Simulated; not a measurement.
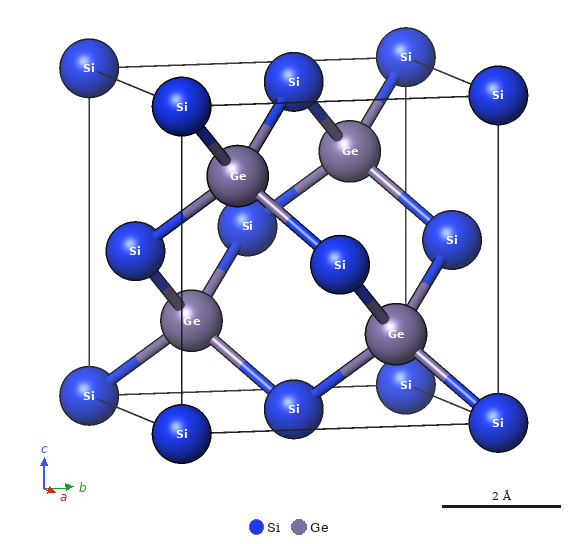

The crystal in a ball-and-stick representation, seen slightly off an axis. The conventional unit cell is drawn as a box. Cell: a = 5.60 Å, b = 5.60 Å, c = 5.60 Å, α = 90.00°, β = 90.00°, γ = 90.00°.

The model was built from a structure listed in the Materials Project. Earlier steps of the study may have refined or changed the cell and positions. It was run through an electronic-structure code as a DFT input.

**Describe the crystal.**

The solid is SiGe. It takes space group F-43m (No. 216) on a face-centred cubic lattice. The structure is of the kind named zinc blende (sphalerite type). The cell comprises 4 formula units: 4 Si, 4 Ge. About every Si there are four Ge in a tetrahedral arrangement at about 2.4 Å. The Ge atoms are each bonded to four Si in a tetrahedral arrangement at about 2.4 Å. The bonds build a three-dimensional framework.

Electronic-structure method: DFT PBE, scalar-relativistic, plane waves, PAW. Parameters: an energy cutoff of 420 eV, k-points about 0.24 Å⁻¹ apart, Gaussian smearing of 0.02 eV, no spin polarisation.

**Predict the gap.**

A semiconductor at this level, with a gap of 0.61 eV, indirect.

**Give the Bader charge of each element.**

Si +0.23 e; Ge -0.23 e.

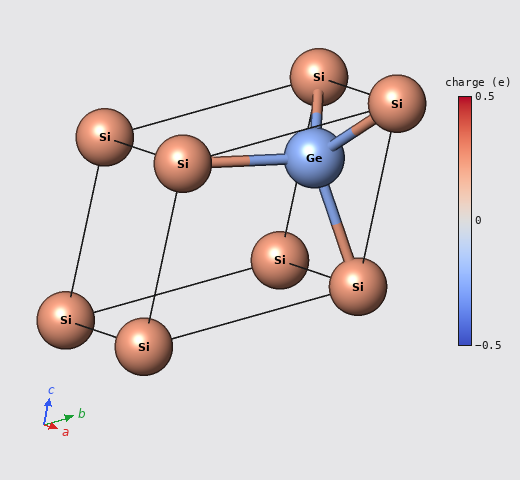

The atoms coloured by those charges. The run's cell of 2 atoms is drawn, so axes and origin can differ from the first picture.

**Is the structure in equilibrium?**

Yes. All forces vanish to within 0.01 eV/Å. The pressure is 0.0 GPa, close to zero.

Timing: the PBE single point behind this (2 atoms in its input) took 29 s (wall time) on one thread of Arm Neoverse V1. The command was `dft run input.yaml --threads 1 --pin off --max-ram 2560MiB --backend cpu --events-out ev --progress --plain --runs-dir out`. The host was shared with other jobs. The program was a development build.
